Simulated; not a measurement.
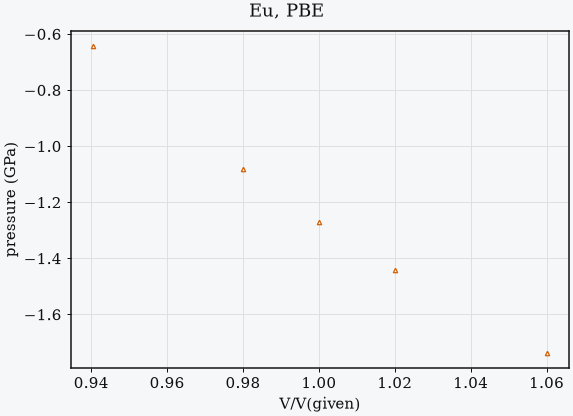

The plot gives the computed pressure against V/V(given) for Eu, space group Im-3m (No. 229).

Structure:
```xyz
1
Lattice="-2.2755 2.2755 2.2755 2.2755 -2.2755 2.2755 2.2755 2.2755 -2.2755" Properties=species:S:1:pos:R:3 pbc="T T T"
Eu    0.0000    0.0000    0.0000
```

Calculation: periodic Kohn-Sham DFT of a crystal at fixed atoms, scaled to the stated factor times the given cell; pressure positive in compression. Level: PBE, collinear spin. The state reached is ferromagnetic.

- method: frozen-core PAW
- relativity: scalar
- k mesh: 11×11×11
- occupations: Fermi–Dirac
- smearing width: 0.03 eV
- wave cutoff: 420 eV
- PAW set: soft_2

V(given) is 47.13 Å³/atom.

From this curve and the settings, what does the calculation give for the cell moment at the same points?

The cell moment rises from 7.246 μB at V/V(given) 0.941 to 7.356 μB at 1.060.

```tsv
V/V(given)	cell moment (μB)
0.941	7.246
0.980	7.271
1.000	7.289
1.020	7.313
1.060	7.356
```

Caveats: no spin-orbit coupling on heavy atoms; open f shell, the state may not be the lowest; the volumes run don't bracket the minimum of the energy, so any equilibrium value is extrapolated.

Run times: 5 timed runs behind this took 10 to 16 s of wall time each (median 11 s), on one thread (processor not recorded). The program was a development build.
